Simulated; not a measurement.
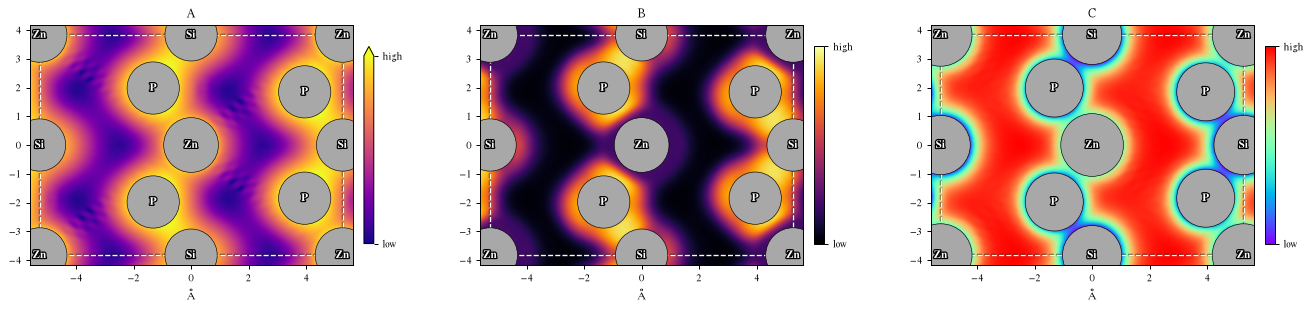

ZnSiP2: 3 fields on the (110) plane of the conventional cell, with unlabelled colour scales. Grey discs cover the atomic cores.

Space group I-42d; a cell that goes back to a database of computed crystals (as listed there, or changed since), not necessarily the ambient phase; computed pressure about −5 GPa in this cell.

These are results of DFT LDA, scalar-relativistic, plane waves, PAW, not measurements.

```
CELL_PARAMETERS angstrom
5.41783 0.00000 0.00000
0.00000 5.41783 0.00000
0.00000 0.00000 10.53765
ATOMIC_POSITIONS crystal
Zn 0.00000 0.00000 0.00000
Zn 0.50000 0.50000 0.50000
Zn 0.00000 0.50000 0.25000
Zn 0.50000 0.00000 0.75000
Si 0.00000 0.00000 0.50000
Si 0.50000 0.50000 0.00000
Si 0.50000 0.00000 0.25000
Si 0.00000 0.50000 0.75000
P 0.26725 0.25000 0.12500
P 0.76725 0.75000 0.62500
P 0.23275 0.25000 0.62500
P 0.73275 0.75000 0.12500
P 0.75000 0.23275 0.37500
P 0.25000 0.73275 0.87500
P 0.25000 0.76725 0.37500
P 0.75000 0.26725 0.87500
```

The panels show electron localisation function, electrostatic potential energy of an electron and valence pseudo-density in some order. Assign them.

Panel A: valence pseudo-density. Panel B: electron localisation function. Panel C: electrostatic potential energy of an electron (low next to the atoms, rising into the space between them). From the grid: Si–P (2.27 Å): the density is about 0.66 e/Å³ at the midpoint; the ELF peaks at about 0.95 between the atoms, as expected for a shared electron pair. Zn–P (2.38 Å): ρ is about 0.48 e/Å³ halfway; the ELF peaks at about 0.90 in the valence shell of P, 0.7 Å from its nucleus, and is about 0.65 at the midpoint.

The LDA single point behind this (8 atoms in its input) took 2.7 min on 2 threads of Arm Neoverse V1, with a peak memory of 0.91 GiB. Command: `dft run input.yaml --threads 2 --pin off --max-ram 5120MiB --backend cpu --events-out ev --progress --plain --runs-dir out`. The host was shared, so the time is rough. The program was a development build.
